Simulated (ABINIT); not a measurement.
Consider Cu$_{3}$N.

```
Cu N
1.0
     3.80700    0.00000    0.00000
     0.00000    3.80700    0.00000
     0.00000    0.00000    3.80700
Cu N
3 1
Direct
  0.00000 0.00000 0.50000
  0.00000 0.50000 0.00000
  0.50000 0.00000 0.00000
  0.00000 0.00000 0.00000
```

Space group Pm-3m; computed pressure about −3 GPa in this cell.

Method: ABINIT Kohn-Sham DFT of a periodic cell, PBEsol, JTH PAW PBE v2.0 (ABINIT).

Predict the valence pseudo-density between the atoms.

Cu–N (1.90 Å): the density is about 0.76 e/Å³ at the midpoint.

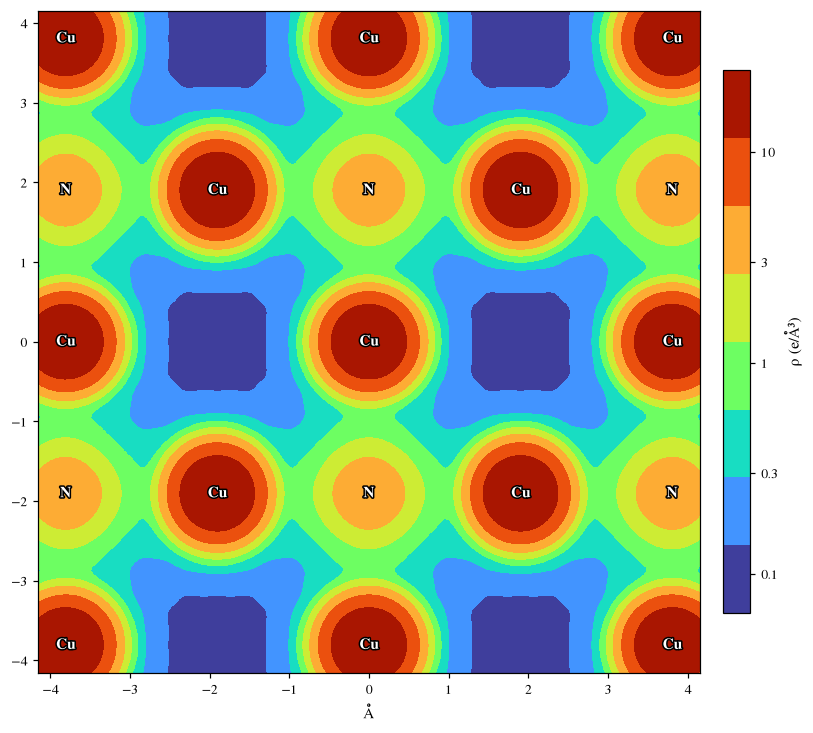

Computed valence pseudo-density on the (100) plane of the conventional cell. 

In a PAW calculation such maps are meaningful between the atoms, not at the nuclei.

Timing: the PBEsol single point behind this (4 atoms in its input) needed 56 s (wall time) on one thread of Arm Neoverse V1. The command was `abinit run.abi > log 2>&1`. The host was shared, so the time is rough.
